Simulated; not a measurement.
# ZrW2: one candidate structure

Where does ZrW2 go from the start given, structure reported for this formula (Fd-3m, No. 227)?

Program: an electronic-structure code. Level of theory: DFT PBE, scalar-relativistic, plane waves, PAW. These are calculated values, not measurements.

### 1 Starting point

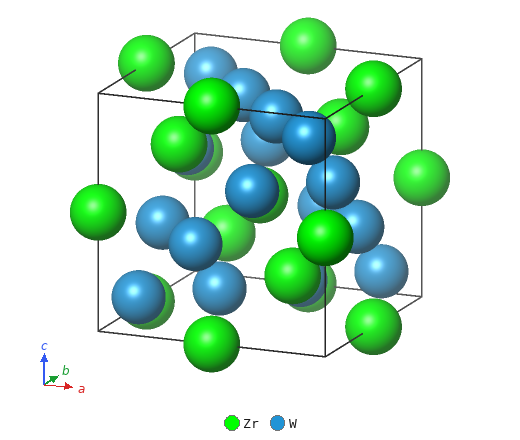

Start, viewed slightly off an axis; zirconium green, tungsten blue. The cell drawn here is the conventional one.

Structure file:

```
Zr W
1.0
     0.00000    3.80750    3.80750
     3.80750    0.00000    3.80750
     3.80750    3.80750    0.00000
Zr W
2 4
Direct
  0.50000 0.50000 0.50000
  0.75000 0.75000 0.75000
  0.12500 0.12500 0.12500
  0.62500 0.12500 0.12500
  0.12500 0.12500 0.62500
  0.12500 0.62500 0.12500
```

### 2 Quick check of gap, pressure and forces

input.yaml

```yaml
crystal:
  lattice:
    - [0.0, 3.8075, 3.8075]
    - [3.8075, 0.0, 3.8075]
    - [3.8075, 3.8075, 0.0]
  atoms:
    - { symbol: Zr, position: [0.5, 0.5, 0.5] }
    - { symbol: Zr, position: [0.75, 0.75, 0.75] }
    - { symbol: W, position: [0.125, 0.125, 0.125] }
    - { symbol: W, position: [0.625, 0.125, 0.125] }
    - { symbol: W, position: [0.125, 0.125, 0.625] }
    - { symbol: W, position: [0.125, 0.625, 0.125] }
basis:
  ecutwfc: 420
kpoints:
  mp_grid: { grid: [4, 4, 4] }
hamiltonian:
  xc: pbe
scf:
  occupations: { method: gaussian, width: 0.1 }
  lower_state_search: "off"
output:
  forces: true
  stress: true
  eigenvalues: true
```

The run is started by

```bash
dft run input.yaml --threads 1 --pin off --max-ram 2560MiB --backend cpu --events-out ev --progress --plain --runs-dir out
```

The log of the run, shortened:

```text
[...]
SCF converged after 6 iterations
Free energy (F): -49907.930613 eV
[...]
E sigma→0 (E₀):  -49907.930096 eV
Entropy (-TS):   -0.001034 eV (-0.172 meV/atom)
Fermi energy:    18.331981 eV
[...]
--- Forces (eV/Å), atoms counted from 1 ---
  atom   1  Zr    -0.00000000     0.00000000    -0.00000000
  atom   2  Zr     0.00000000    -0.00000000     0.00000000
  atom   3  W      0.00000000    -0.00000000     0.00000000
  atom   4  W      0.00000000    -0.00000000     0.00000000
  atom   5  W      0.00000000    -0.00000000    -0.00000000
  atom   6  W      0.00000000    -0.00000000    -0.00000000
[...]
--- Stress (GPa, compression-positive) ---
        3.047043      -0.000000      -0.000000
       -0.000000       3.047043       0.000000
       -0.000000       0.000000       3.047043
  P = ⅓ Tr σ = 3.0470 GPa (30.470 kbar)
--- Band table (eV; the first three rows and the last of 8) ---
[...]
```

Run time: 3 s. Hardware: 1 thread of Arm Neoverse V1, shared host; peak memory 0.37 GiB.

The probe gives pressure 3.0 GPa, largest force 0.00 eV/Å, gap on this mesh none (metal). The gap decides the next run's mesh: 8×8×8 points.

### 3 Relaxing cell and atoms

input.yaml: that of step 2 with these lines changed.

```diff
@@ -15,3 +15,3 @@
 kpoints:
-  mp_grid: { grid: [4, 4, 4] }
+  mp_grid: { grid: [8, 8, 8] }
 hamiltonian:
@@ -20,3 +20,2 @@
   occupations: { method: gaussian, width: 0.1 }
-  lower_state_search: "off"
 output:
@@ -25 +24,10 @@
   eigenvalues: true
+  write_density: true
+  write_potential: true
+  elf: true
+  volumetric_format: npy
+relax:
+  adjacent_minimum: "off"
+  f_tol: 0.01
+  max_steps: 80
+  cell: { stress_tol: 0.05 }
```

The run is started by

```bash
dft run input.yaml --threads 1 --pin off --max-ram 2560MiB --backend cpu --events-out ev --progress --plain --runs-dir out
```

The log of the run:

```text
Warning: RAYON_NUM_THREADS=1 ignored (pool sized by the plan → 1); use --threads N
Engine: dft, aarch64-unknown-linux-gnu
Pseudopotentials: kind: paw
Pseudopotential: Zr, paw, valence charge 12, recommended cutoff 420 eV (normal), Zr.paw
Pseudopotential: W, paw, valence charge 14, recommended cutoff 420 eV (normal), W.paw
Functional definition: PBE
  parameter kappa = 0.804
  parameter beta = 0.06672455060314922
  exchange = pbe_x(kappa = kappa, mu = beta*pi^2/3)
  correlation = pbe_c(beta = beta)
Crystal: 6 atoms, lattice volume = 110.395 Å³
Basis set: ecut = 420 eV, 2109 PW (Γ), exchange–correlation on 72×72×72 points (8 copies of the dense FFT grid, shifted against one another)
Bands: 48, of which v1, the nominal top of the filled ones, is band 40 counted from 1 (39 counted from 0)
Symmetry: 48 space group operations
Space group: Fd-3m (ITA 227), of the structure as read, at distance tolerance 4.8e-5 Å
k-points: 29 of 512
Non-local potential: Zr, projectors of the file, l = 0: 3, l = 1: 2, l = 2: 2, l = 3: 2
Non-local potential: W, projectors of the file, l = 0: 3, l = 1: 2, l = 2: 2, l = 3: 1
PAW form: soft (Blöchl's): semilocal exchange-correlation on the pseudo side does not see the compensation charge
PAW one-centre angular grid: Zr, 590 points (default); XC on 64 Gauss nodes
PAW one-centre angular grid: W, 590 points (default); XC on 64 Gauss nodes
Initial density: superposition of atomic densities (neutral atoms: chi_scale 0, normalization atom), corrected by the library's trained network
Initial wavefunctions: pseudopotential atomic-orbital guess
Functional: x = pbe(κ = 0.804, μ = 0.2195149727645171), c = pbe(β = 0.06672455060314922)
SCF iter   1: F=—  HF=-49907.828615 eV  |F-HF|=—  |Δ(HF+E_count)|=         —  Δρ=2.59e-3  dr2=1.20e-2  ethr=1.77e-3  ⟨swp⟩=4.4  Hψ=5163  notcnv=0
preconditioner: auto → Kerker (q_TF=auto, 2.586 Å⁻¹)  [metal: Δε(μ)=0.060 eV  Ē_g=4.216 eV  σ=0.100 eV  W_gap=0.32  n_scr=26 (ndim 8)  ℏωp=20.0 eV  f_vac=0.000  D(μ)=2.67/eV (n_scr^D=14)]
SCF iter   2: F=—  HF=-49907.826564 eV  |F-HF|=—  |Δ(HF+E_count)|=   2.05e-3  Δρ=1.23e-3  dr2=9.95e-4  ethr=1.50e-5  ⟨swp⟩=2.1  Hψ=2406  notcnv=0
SCF iter   3: F=—  HF=-49907.826646 eV  |F-HF|=—  |Δ(HF+E_count)|=   8.19e-5  Δρ=5.24e-4  dr2=1.84e-4  ethr=1.24e-6  ⟨swp⟩=1.9  Hψ=1569  notcnv=0
SCF iter   4: F=—  HF=-49907.826657 eV  |F-HF|=—  |Δ(HF+E_count)|=   1.14e-5  Δρ=5.20e-5  dr2=1.75e-6  ethr=2.30e-7  ⟨swp⟩=2.0  Hψ=1777  notcnv=0
SCF iter   5: F=—  HF=-49907.826637 eV  |F-HF|=—  |Δ(HF+E_count)|=   2.02e-5  Δρ=1.04e-5  dr2=1.62e-7  ethr=2.18e-9  ⟨swp⟩=2.2  Hψ=2229  notcnv=0
SCF iter   6: F=-49907.826637 eV  HF=-49907.826637 eV  |F-HF|=1.16e-9  |Δ(HF+E_count)|=   1.13e-8  Δρ=2.10e-6  dr2=4.44e-9  ethr=1.25e-10  ⟨swp⟩=12.2  Hψ=8965  notcnv=0
SCF 1 converged in 6 iterations: F = -49907.826637 eV  dr2 = 4.44e-9
relax step   1: F+E_penalty+E_count = -49907.82663691 eV  Δ(F+E_penalty+E_count) = +0.000e0 eV  max|allowed force component| = 8.481e-18 eV/Å  Δτ_max = 0.0000 Å  P = +3.363 GPa  Ω = 110.395 Å³  (6 SCF iters, dr2 threshold 1.00e-7 eV, accepted)
Crystal: 6 atoms, lattice volume = 116.205 Å³
Basis set: ecut = 420 eV, 2229 PW (Γ), exchange–correlation on 72×72×72 points (8 copies of the dense FFT grid, shifted against one another)
Initial density: handed on by an earlier stage of this run
Initial wavefunctions: those handed on with the density
iter 1 solved again at ethr=4.76e-5 eV; its pass at ethr=3.10e-3 eV (dr2=3.81e-2 eV) is discarded
SCF iter   1: F=—  HF=-49907.753417 eV  |F-HF|=—  |Δ(HF+E_count)|=         —  Δρ=3.20e-3  dr2=3.82e-2  ethr=4.76e-5  ⟨swp⟩=1.1  Hψ=7266  notcnv=0
preconditioner: auto → Kerker (q_TF=auto, 2.564 Å⁻¹)  [metal: Δε(μ)=0.016 eV  Ē_g=4.019 eV  σ=0.100 eV  W_gap=0.09  n_scr=26 (ndim 8)  ℏωp=19.5 eV  f_vac=0.000  D(μ)=2.66/eV (n_scr^D=14)]
SCF iter   2: F=—  HF=-49907.749680 eV  |F-HF|=—  |Δ(HF+E_count)|=   3.74e-3  Δρ=1.58e-3  dr2=8.58e-3  ethr=4.76e-5  ⟨swp⟩=1.2  Hψ=1414  notcnv=0
SCF iter   3: F=—  HF=-49907.748614 eV  |F-HF|=—  |Δ(HF+E_count)|=   1.07e-3  Δρ=2.14e-4  dr2=3.60e-5  ethr=1.07e-5  ⟨swp⟩=2.0  Hψ=1724  notcnv=0
SCF iter   4: F=—  HF=-49907.748606 eV  |F-HF|=—  |Δ(HF+E_count)|=   8.12e-6  Δρ=3.19e-5  dr2=7.55e-7  ethr=4.50e-8  ⟨swp⟩=2.0  Hψ=1855  notcnv=0
iter 5 did not close the SCF: its close was put off for the readings that it lacked (scf_convergence_deferred on its scf_iter line)
SCF iter   5: F=-49907.748606 eV  HF=-49907.748606 eV  |F-HF|=9.07e-9  |Δ(HF+E_count)|=   2.40e-7  Δρ=5.72e-6  dr2=3.55e-8  ethr=9.44e-10  ⟨swp⟩=2.0  Hψ=2429  notcnv=0
SCF iter   6: F=-49907.748606 eV  HF=-49907.748606 eV  |F-HF|=3.06e-10  |Δ(HF+E_count)|=   2.02e-9  Δρ=9.78e-7  dr2=1.27e-9  ethr=4.44e-11  ⟨swp⟩=7.4  Hψ=8542  notcnv=0
SCF 2 converged in 6 iterations: F = -49907.748606 eV  dr2 = 1.27e-9
relax step   2: F+E_penalty+E_count = -49907.74860581 eV  Δ(F+E_penalty+E_count) = +7.803e-2 eV  max|allowed force component| = 2.082e-17 eV/Å  Δτ_max = 0.0000 Å  P = -7.131 GPa  Ω = 116.205 Å³  energy of the carried Pulay correction = -1.762e-3 eV  (6 SCF iters, dr2 threshold 6.00e-7 eV, rejected (line search))
Crystal: 6 atoms, lattice volume = 112.193 Å³
Basis set: ecut = 420 eV, 2133 PW (Γ), exchange–correlation on 72×72×72 points (8 copies of the dense FFT grid, shifted against one another)
iter 1 solved again at ethr=2.14e-5 eV; its pass at ethr=3.10e-3 eV (dr2=1.71e-2 eV) is discarded
SCF iter   1: F=—  HF=-49907.845826 eV  |F-HF|=—  |Δ(HF+E_count)|=         —  Δρ=2.17e-3  dr2=1.65e-2  ethr=2.14e-5  ⟨swp⟩=1.0  Hψ=6270  notcnv=0
preconditioner: auto → Kerker (q_TF=auto, 2.579 Å⁻¹)  [metal: Δε(μ)=0.027 eV  Ē_g=4.147 eV  σ=0.100 eV  W_gap=0.15  n_scr=26 (ndim 8)  ℏωp=19.8 eV  f_vac=0.000  D(μ)=2.76/eV (n_scr^D=14)]
SCF iter   2: F=—  HF=-49907.843742 eV  |F-HF|=—  |Δ(HF+E_count)|=   2.08e-3  Δρ=6.46e-4  dr2=5.35e-4  ethr=2.06e-5  ⟨swp⟩=2.0  Hψ=1654  notcnv=0
SCF iter   3: F=—  HF=-49907.843742 eV  |F-HF|=—  |Δ(HF+E_count)|=   2.43e-7  Δρ=2.82e-4  dr2=3.34e-5  ethr=6.69e-7  ⟨swp⟩=2.0  Hψ=1721  notcnv=0
SCF iter   4: F=—  HF=-49907.843743 eV  |F-HF|=—  |Δ(HF+E_count)|=   1.40e-6  Δρ=3.22e-5  dr2=5.32e-7  ethr=4.17e-8  ⟨swp⟩=2.0  Hψ=2549  notcnv=0
SCF iter   5: F=—  HF=-49907.843742 eV  |F-HF|=—  |Δ(HF+E_count)|=   1.53e-6  Δρ=3.61e-6  dr2=8.44e-9  ethr=6.66e-10  ⟨swp⟩=2.2  Hψ=2124  notcnv=0
SCF iter   6: F=—  HF=-49907.843742 eV  |F-HF|=—  |Δ(HF+E_count)|=   3.20e-9  Δρ=6.49e-7  dr2=4.14e-10  ethr=1.05e-11  ⟨swp⟩=2.2  Hψ=1967  notcnv=0
SCF iter   7: F=-49907.843742 eV  HF=-49907.843742 eV  |F-HF|=7.28e-12  |Δ(HF+E_count)|=  7.28e-12  Δρ=1.20e-7  dr2=1.79e-11  ethr=1.00e-12  ⟨swp⟩=7.0  Hψ=6906  notcnv=0
SCF 3 converged in 7 iterations: F = -49907.843742 eV  dr2 = 1.79e-11
relax step   3: F+E_penalty+E_count = -49907.84374165 eV  Δ(F+E_penalty+E_count) = -1.710e-2 eV  max|allowed force component| = 2.737e-17 eV/Å  Δτ_max = 0.0000 Å  P = -0.169 GPa  Ω = 112.193 Å³  energy of the carried Pulay correction = -5.549e-4 eV  (7 SCF iters, accepted)
Crystal: 6 atoms, lattice volume = 112.105 Å³
iter 1 solved again at ethr=9.20e-9 eV; its pass at ethr=3.10e-3 eV (dr2=7.36e-6 eV) is discarded
SCF iter   1: F=—  HF=-49907.843836 eV  |F-HF|=—  |Δ(HF+E_count)|=         —  Δρ=4.79e-5  dr2=8.28e-6  ethr=9.20e-9  ⟨swp⟩=2.0  Hψ=5964  notcnv=0
preconditioner: auto → Kerker (q_TF=auto, 2.579 Å⁻¹)  [metal: Δε(μ)=0.028 eV  Ē_g=4.154 eV  σ=0.100 eV  W_gap=0.16  n_scr=26 (ndim 8)  ℏωp=19.8 eV  f_vac=0.000  D(μ)=2.69/eV (n_scr^D=14)]
SCF iter   2: F=—  HF=-49907.843815 eV  |F-HF|=—  |Δ(HF+E_count)|=   2.10e-5  Δρ=1.45e-5  dr2=2.70e-7  ethr=9.20e-9  ⟨swp⟩=2.0  Hψ=1718  notcnv=0
SCF iter   3: F=-49907.843815 eV  HF=-49907.843815 eV  |F-HF|=1.63e-9  |Δ(HF+E_count)|=   7.58e-9  Δρ=6.33e-6  dr2=2.06e-8  ethr=8.91e-11  ⟨swp⟩=8.1  Hψ=8082  notcnv=0
SCF 4 converged in 3 iterations: F = -49907.843815 eV  dr2 = 2.06e-8
relax step   4: F+E_penalty+E_count = -49907.84381541 eV  Δ(F+E_penalty+E_count) = -7.376e-5 eV  max|allowed force component| = 2.159e-17 eV/Å  Δτ_max = 0.0000 Å  P = -0.004 GPa  Ω = 112.105 Å³  energy of the carried Pulay correction = -5.281e-4 eV  (3 SCF iters, dr2 threshold 7.13e-8 eV, accepted)
Basis set: ecut = 420 eV, 2133 PW (Γ), exchange–correlation on 80×80×80 points (8 copies of the dense FFT grid, shifted against one another)
Initial wavefunctions: pseudopotential atomic-orbital guess (no wavefunctions were taken with the density)
iter 1 solved again at ethr=1.77e-8 eV; its pass at ethr=3.10e-3 eV (dr2=1.41e-5 eV) is discarded
SCF iter   1: F=—  HF=-49907.844319 eV  |F-HF|=—  |Δ(HF+E_count)|=         —  Δρ=1.07e-4  dr2=4.65e-7  ethr=1.77e-8  ⟨swp⟩=4.0  Hψ=9505  notcnv=0
preconditioner: auto → Kerker (q_TF=auto, 2.579 Å⁻¹)  [metal: Δε(μ)=0.028 eV  Ē_g=4.155 eV  σ=0.100 eV  W_gap=0.16  n_scr=26 (ndim 8)  ℏωp=19.8 eV  f_vac=0.000  D(μ)=2.69/eV (n_scr^D=14)]
SCF iter   2: F=—  HF=-49907.844336 eV  |F-HF|=—  |Δ(HF+E_count)|=   1.72e-5  Δρ=5.46e-5  dr2=1.27e-7  ethr=5.81e-10  ⟨swp⟩=1.4  Hψ=1415  notcnv=0
SCF iter   3: F=—  HF=-49907.844342 eV  |F-HF|=—  |Δ(HF+E_count)|=   6.00e-6  Δρ=1.06e-6  dr2=2.56e-10  ethr=1.59e-10  ⟨swp⟩=2.0  Hψ=2376  notcnv=0
SCF iter   4: F=-49907.844342 eV  HF=-49907.844342 eV  |F-HF|=1.46e-11  |Δ(HF+E_count)|=  9.53e-10  Δρ=1.57e-7  dr2=2.38e-11  ethr=1.00e-12  ⟨swp⟩=7.7  Hψ=6928  notcnv=0
SCF 5 converged in 4 iterations: F = -49907.844342 eV  dr2 = 2.38e-11
relax step   5: F+E_penalty+E_count = -49907.84434236 eV  Δ(F+E_penalty+E_count) = -5.269e-4 eV  max|allowed force component| = 3.778e-17 eV/Å  Δτ_max = 0.0000 Å  P = -0.005 GPa  Ω = 112.105 Å³  stress off target by 4.58e-3 GPa  SCF on the basis re-selected at this cell (its energy is not comparable with the rows above)  (4 SCF iters)
basis re-selected at this cell: Δ(F+E_penalty+E_count) = -5.269e-4 eV, ΔP = -0.001 GPa vs the last step (what re-selecting the basis moved, of the pressure what is left beyond the Pulay correction that the steps carried, after the strain that the cell walked since its last selection, with what the two solves' SCF thresholds leave and, on support functions, any second-order correction that the steps lacked; it is no measure of the basis error at this ecutwfc). The dense FFT grid was sized anew with the basis: this SCF ran on 40×40×40 points, the steps before it on 36×36×36, so part of this shift can come from that change (see relax.cell in the input reference). This SCF's stress stands 4.58e-3 GPa from its target on what of the cell is left free (relax.cell.stress_tol is 5.00e-2 GPa) and its largest allowed force component is 3.78e-17 eV/Å (relax.f_tol is 1.00e-2 eV/Å): within both
SCF converged after 4 iterations
Free energy (F): -49907.844342 eV
Harris-Foulkes:  -49907.844342 eV  (|F-HF|=1.46e-11)
Internal energy: -49907.830879 eV  (E = F + TS)
E sigma→0 (E₀):  -49907.837611 eV
Entropy (-TS):   -0.013463 eV (-2.244 meV/atom)
Fermi energy:    17.959984 eV
--- Per-component energies (eV) ---
  E_band       = -638.275820
  E_kinetic    = 2458.782683
  E_local      = -4223.778121  (includes V_loc(G=0)·N_el)
  E_nonlocal   = 161.789152
  E_hartree    = 1479.262105
  E_xc         = -1389.158408
  E_vxc        = -1334.489503  (∫ρ·V_xc dr)
  E_paw        = -40157.044011  (= ΣΔE_a)
  E_vpaw       = -659.104248  (= ΣTr[D̂ρ^β])
  E_aug_tail   = -0.000204  (compensation charges beyond the density's cutoff)
  E_ewald      = -8237.684076
  E_smearing   = -0.013463  (= −TS)
  E_closure    = -0.000000  (closes the sum)
  Σ components = -49907.844342   (vs F -49907.844342, Δ=0.00e0)
--- Forces (eV/Å), atoms counted from 1 ---
  atom   1  Zr    -0.00000000    -0.00000000    -0.00000000
  atom   2  Zr     0.00000000     0.00000000     0.00000000
  atom   3  W     -0.00000000     0.00000000     0.00000000
  atom   4  W      0.00000000    -0.00000000     0.00000000
  atom   5  W      0.00000000    -0.00000000     0.00000000
  atom   6  W      0.00000000    -0.00000000    -0.00000000
  max |Σ_I F_I| component: 9.25e-18 eV/Å
--- Stress (GPa, compression-positive) ---
       -0.004584       0.000000       0.000000
        0.000000      -0.004584       0.000000
        0.000000       0.000000      -0.004584
  P = ⅓ Tr σ = -0.0046 GPa (-0.046 kbar)
--- Band table (eV; the first three rows and the last of 29) ---
  k-point 0: bands = ["-55.4825", "-55.3438", "-55.3438", "-55.3438", "-30.4106", "-30.3487", "-20.7280", "-20.0467", "-20.0467", "-20.0467", "-19.8368", "-19.8368", "-19.2973", "-19.2973", "-19.2973", "-19.1068", "-19.1068", "-19.1068", "-8.5156", "-8.5156", "-8.5156", "-8.3076", "-8.3076", "-8.3076", "10.1381", "12.7080", "13.7244", "13.7244", "13.7244", "15.2571", "15.2571", "15.2571", "15.6799", "15.6799", "17.3735", "17.3735", "18.1282", "18.1282", "18.1282", "19.1267", "19.1267", "19.1267", "19.7308", "19.7308", "20.4509", "20.4509", "20.4509", "20.6338"]
  k-point 1: bands = ["-55.4786", "-55.3477", "-55.3438", "-55.3438", "-30.4090", "-30.3505", "-20.6925", "-20.0363", "-20.0303", "-20.0303", "-19.8285", "-19.8285", "-19.3175", "-19.3175", "-19.2973", "-19.1605", "-19.1140", "-19.1140", "-8.5170", "-8.5170", "-8.5114", "-8.3137", "-8.3056", "-8.3056", "10.3211", "12.8439", "13.7921", "13.8135", "13.8135", "15.0924", "15.3098", "15.3098", "15.7501", "15.7501", "17.3839", "17.3839", "17.8572", "17.9867", "17.9867", "19.0964", "19.1395", "19.1395", "19.6741", "19.6741", "20.1195", "20.4074", "20.4758", "20.4758"]
  k-point 2: bands = ["-55.4681", "-55.3585", "-55.3438", "-55.3438", "-30.4045", "-30.3552", "-20.6014", "-19.9975", "-19.9929", "-19.9929", "-19.7957", "-19.7957", "-19.3809", "-19.3809", "-19.3094", "-19.2973", "-19.1275", "-19.1275", "-8.5201", "-8.5201", "-8.5064", "-8.3231", "-8.3009", "-8.3009", "10.8239", "13.1614", "14.0190", "14.0376", "14.0376", "14.7221", "15.4714", "15.4714", "15.9584", "15.9584", "17.2040", "17.3084", "17.3084", "17.6990", "17.6990", "18.7972", "19.1733", "19.1733", "19.3695", "19.4643", "19.4643", "20.3065", "20.5911", "20.5911"]
  k-point 28: bands = ["-55.4135", "-55.4135", "-55.3438", "-55.3438", "-30.3803", "-30.3803", "-20.1482", "-20.1482", "-19.8499", "-19.8499", "-19.6508", "-19.6508", "-19.6371", "-19.6371", "-19.4113", "-19.4113", "-19.2406", "-19.2406", "-8.5504", "-8.5504", "-8.4108", "-8.4108", "-8.2751", "-8.2751", "13.2159", "13.2159", "14.4575", "14.4575", "15.3780", "15.3780", "15.4192", "15.4192", "15.9651", "15.9651", "16.3398", "16.3398", "17.1704", "17.1704", "17.2314", "17.2314", "17.8391", "17.8391", "19.0456", "19.0456", "20.6046", "20.6046", "20.8333", "20.8333"]
--- Relaxed structure (4 steps of the walk, 3 accepted, 1 SCFs on fresh bases) ---
  F+E_penalty+E_count = -49907.84434236 eV   max|allowed force component| = 3.778e-17 eV/Å   (the final SCF, on the basis selected at the relaxed cell)
  cell:  # Å, volume = 112.1053 Å³
    - [-1.0190744065791179e-34, 3.8270613856705387, 3.8270613856705387]
    - [3.8270613856705387, -7.547519823726592e-34, 3.8270613856705387]
    - [3.8270613856705387, 3.8270613856705387, -4.1399897767276665e-34]
  atoms:
    - { symbol: Zr, position: [0.5, 0.5, 0.5] }
    - { symbol: Zr, position: [0.7499999999999999, 0.7499999999999999, 0.7499999999999999] }
    - { symbol: W, position: [0.125, 0.125, 0.125] }
    - { symbol: W, position: [0.625, 0.125, 0.125] }
    - { symbol: W, position: [0.125, 0.125, 0.625] }
    - { symbol: W, position: [0.125, 0.625, 0.125] }
```

It took 58 s on 1 thread of Arm Neoverse V1, shared host; peak memory 0.46 GiB.

Step by step:

```csv
step,energy from step 1 (eV/cell),largest force component (eV/Å),pressure (GPa),volume (Å³)
1,0.0000,0.0000,3.36,110.40
2,0.0780,0.0000,-7.13,116.21
3,-0.0171,0.0000,-0.17,112.19
4,-0.0172,0.0000,0.00,112.11
5,-0.0177,0.0000,0.00,112.11
```

Step 1 is the start. Step 5 repeats the geometry before it on a plane-wave basis chosen anew for that cell, so its energy need not be comparable with the rows above. Step 2 was tried and not accepted.

Lengths and angles in the start's conventional setting:

|  | before | after | change |
| --- | --- | --- | --- |
| a (Å) | 7.615 | 7.654 | +0.5 % |
| b (Å) | 7.615 | 7.654 | +0.5 % |
| c (Å) | 7.615 | 7.654 | +0.5 % |
| volume (Å³/atom) | 18.40 | 18.68 | +1.5 % |
| shortest distance (Å) | 2.692 | 2.706 | +0.5 % |
| space group (0.01 Å) | Fd-3m | Fd-3m | same |

Forces and stress were held to the start's 48 operations: a distortion of lower symmetry was not tested.

Axes a, b and c in the maps are those of this run's conventional cell (a, b, c = 7.654, 7.654, 7.654 Å).

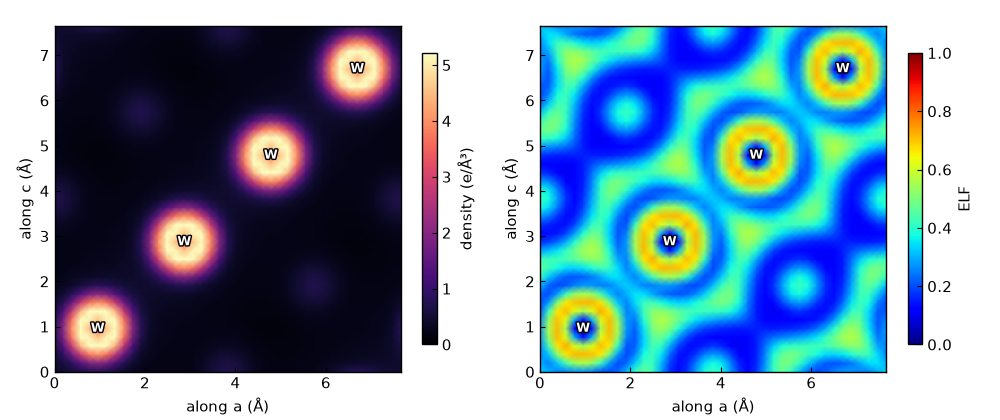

Density (left) and ELF (right) in a lattice plane of the grid's cell (edges 7.65 and 7.65 Å, at 0.125 of the third edge), which holds W. Only atoms in the plane are labelled. Both are smooth fields of the valence electrons: close to the nuclei they are not physical.

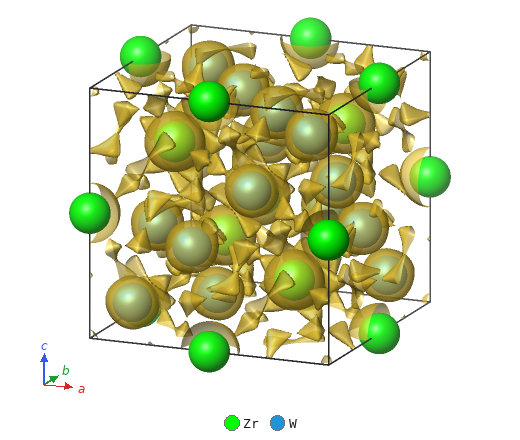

Surface of ELF = 0.52, drawn in one cell.

Outside the cores ELF peaks at 0.58 between the atoms, 1.7 Å from W.

(Continued in part 2 of 2.)
